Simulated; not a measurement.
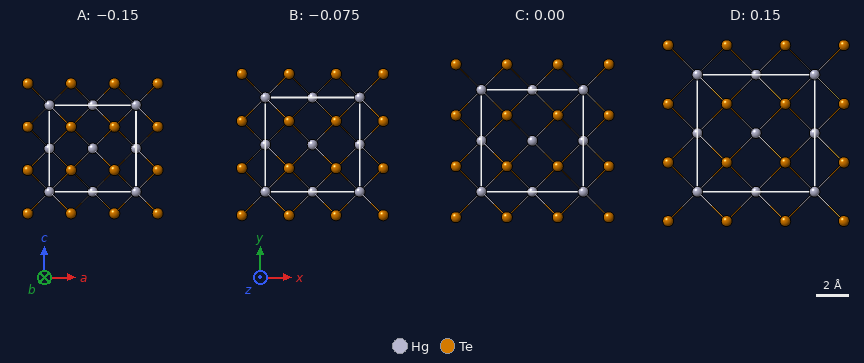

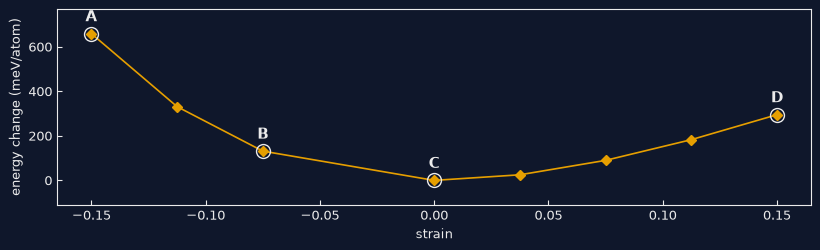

A crystal of HgTe (F-43m): the cell is strained equally along x and y, with the atoms kept at their fractional coordinates. x, y and z are the Cartesian axes of the input. The lettered frames are marked on the plot. The picture is a ball-and-stick view of the conventional cell (4 times the calculation's cell), seen along the b axis. Lengths and directions refer to the drawn axes.

Computed with an electronic-structure code, DFT PBEsol, scalar-relativistic, plane waves, PAW. Settings: plane-wave cutoff 420 eV; k-point mesh 16 × 16 × 16; occupations gaussian; smearing width 0.15 eV; no spin polarisation. Energies (free energies at the smearing named) are counted from the relaxed crystal.

Read off the main features of the energy profile.

The lowest computed point lies at the strain 0.00 (0 meV/atom). The distortion takes the space group from F-43m to I-4m2. At the strain −0.15 the cell of the drawing goes a 6.512 → 5.535 Å, c 6.512 → 5.535 Å.

Run times: 8 of the runs behind this (PBEsol single point; inputs of 2 atoms) needed 16 to 74 s of wall time each (median 56 s), on 1 to 2 threads of Arm Neoverse V1 or Intel Xeon at 2.7 GHz. The hosts were shared, and the program was a development build.
